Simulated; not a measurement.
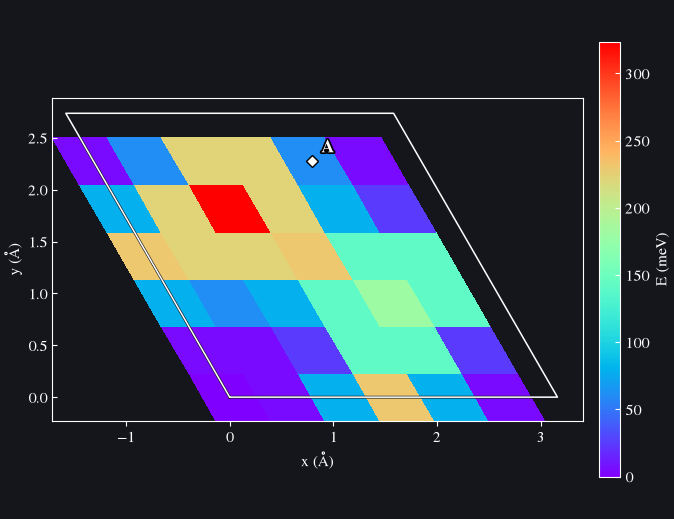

Cl on a two-dimensional sheet of WS₂ (12 atoms of substrate and one adsorbate in a 2 × 2 cell). 
- Cl is moved over the surface cell; relaxed at each place: the height of the adsorbate's atoms; substrate rigid; the origin of the map has the adsorbate above S9.
- Places are given modulo a cell vector. The map is drawn in real space over the plane of the surface.
- The grid has 6 × 6 points; 10 points were computed and 26 follow by symmetry.
- Places are given in fractions of the 1 × 1 surface cell.
- Energies: meV, counted from the lowest grid point.
- The magnetic moment jumps between some neighbouring points.
- These are results of DFT PBE+D3(BJ), scalar-relativistic, plane waves, PAW, not measurements. Settings: cutoff 420 eV, k-mesh 6×6×1, gaussian smearing 0.05 eV, spin-polarised.

The picture shows one coloured cell a grid point, the outline of one cell of the plane, the point A.

Is A at rest? If not, where is it pushed?

Answer. A, at (4/6, 5/6) of the cell vectors, is not a stationary point. The computed force is 0.23 eV/Å in the plane, pointing up and right in the picture (components 0.20 and 0.11 eV/Å).

PAW datasets: the set soft_1.

The run behind this (13 atoms in its input) needed 28 min on 4 threads of Arm Neoverse V2. Launch command: `dft run input.yaml --threads 4 --pin off --max-ram 12288MiB --backend cpu --events-out ev --progress --plain --runs-dir out`. The host was shared, so the time is rough. The program was a development build.
